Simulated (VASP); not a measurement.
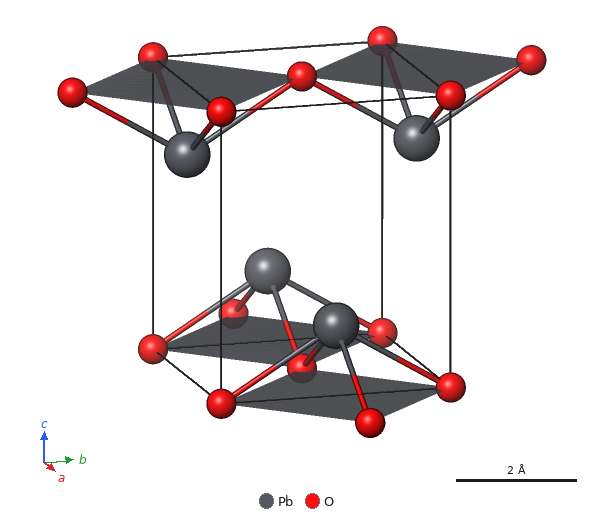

PbO, space group P4/nmm (No. 129), a = 3.990 Å, b = 3.990 Å, c = 5.010 Å, α = 90.00°, β = 90.00°, γ = 90.00°. The crystal in a polyhedral representation, seen slightly off an axis. Atoms at the boundary of the conventional unit cell (the box) are drawn once for each face, edge or corner they touch. A few atoms beyond the faces are included. The cell is a structure as deposited in the Crystallography Open Database.

One fixed geometry was run with a growing share of exact exchange in a hybrid functional. Alike in all runs: VASP 6.6.1; functional HSE(alpha, omega); VASP's PAW PBE potentials, release 64 (Pb_d, O); cutoff 520 eV; k mesh 4 × 4 × 3 on the run's cell of 4 atoms; occupations fermi-dirac, width 0.05 eV; no spin polarisation; no spin-orbit coupling.

```tsv
share of exact exchange	gap (eV)	pressure (GPa)
0.05	1.29	2.3
0.10	1.42	1.5
0.15	1.55	0.8
0.20	1.69	0.1
0.25	1.83	-0.7
0.30	?	?
0.40	2.27	-2.8
0.50	2.57	-4.2
```

Question: Fit a straight line to the gaps given and fill in the missing row.

Answer: The line is gap = 1.13 eV + 2.85 eV × share, which gives 1.98 eV at 0.30. The run gave 1.97 eV and a pressure of -1.4 GPa.

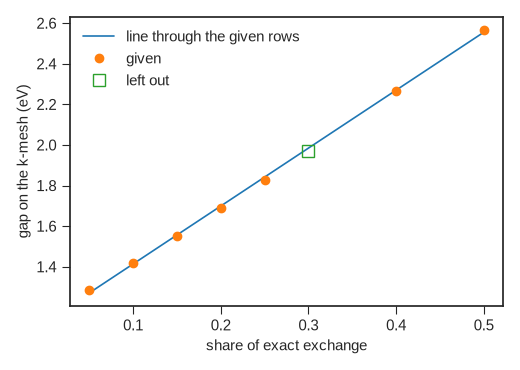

Gap against the share of exact exchange. Gaps are the least found on the k-mesh; a mesh with odd divisions misses some points on the zone boundary, so where the band edges lie there the true gap is smaller.

Caveat: the PAW data sets were made with another functional, which shifts forces and pressure a little; spin-orbit coupling is left out, which shifts the gaps of compounds of heavy elements.

Timing: 8 timed runs behind this (HSE(alpha single point; inputs of 4 atoms) took 7.4 to 9 min of wall time each (median 8.7 min), on one MPI rank of Intel Xeon 6975P-C (Granite Rapids). Launch command: `mpirun -np 1 vasp_std > vasp.out`. The hosts were shared with other jobs, which can slow a run.
